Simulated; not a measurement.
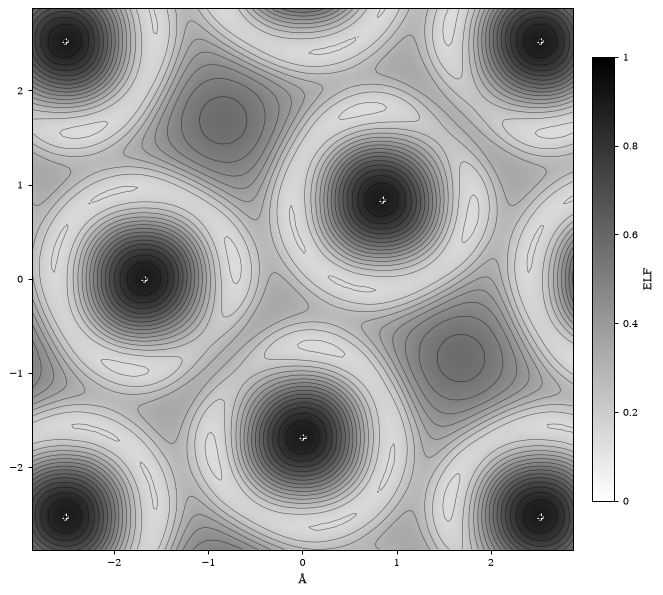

The ELF on a plane through atoms (crosses mark nuclei in the plane).

Method: DFT PBE, scalar-relativistic, plane waves, PAW.

Candidates:
A. Fe₂B, a = 5.05 Å, b = 5.05 Å, c = 4.23 Å, α = 90.00°, β = 90.00°, γ = 90.00°. Space group I4/mcm; spin-polarised.
B. GeSe₂, a = 6.07 Å, b = 6.07 Å, c = 9.65 Å, α = 90.00°, β = 90.00°, γ = 90.00°. Space group I-42d.

Q: Which system is this?

A: Candidate A: Fe₂B on the (001) plane of the conventional cell, which holds Fe. Fe–Fe (2.38 Å): the ELF is about 0.30 at the midpoint.

Timing: of two timed runs behind this (inputs of 6 atoms), the shorter needed 2 min of wall time and the longer 2.3 min, on 2 threads of Arm Neoverse V2. The hosts were shared, and the program was a development build.
